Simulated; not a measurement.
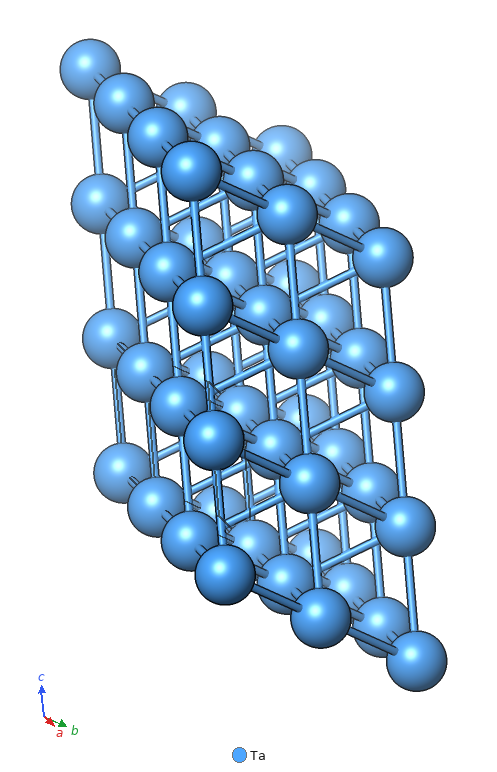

A ball-and-stick rendering, viewed slightly off an axis. A block of 3×2×3 cells is shown, with one simulation cell in solid outline.

Full input:
```yaml
crystal:
  lattice:
    - [-1.6760492, 1.6760492, 1.6760492]
    - [1.6760492, -1.6760492, 1.6760492]
    - [1.6760492, 1.6760492, -1.6760492]
  atoms:
    - { symbol: Ta, position: [0.0, 0.0, 0.0] }
basis:
  ecutwfc: 420
kpoints:
  mp_grid: { grid: [20, 20, 20] }
hamiltonian:
  xc: pbe
scf:
  occupations: { method: gaussian, width: 0.15 }
output:
  forces: true
  stress: true
  eigenvalues: true
```
Run as:
```sh
dft run input.yaml --threads 1 --pin off --max-ram 2560MiB --backend cpu --events-out ev --progress --plain --runs-dir out
```

Method used: DFT PBE, scalar-relativistic, plane waves, PAW. It ran with plane waves up to 420 eV, k-points on a 20×20×20 grid, Gaussian smearing of 0.15 eV, no spin polarisation.

> Is it conducting or gapped at this level?

No gap: in this calculation bands cross the Fermi level.

> What pressure does the calculation give for this cell?

The computed pressure is -5.4 GPa (stretched: it would shrink).

It goes back to a structure as deposited in the Crystallography Open Database. The cell was then strained or its atoms displaced on purpose. It was the input of a calculation with the program.

At this level of theory the run's own cell isn't at rest (stretched, at -5 GPa), so its distances can differ from those at equilibrium, the more so the softer the solid.

Time and hardware: the PBE single point behind this took 1.7 s of wall time on one thread of Intel Xeon Platinum 8488C (Sapphire Rapids), with a peak memory of 0.38 GiB. The host was shared with other jobs. The program was a development build.
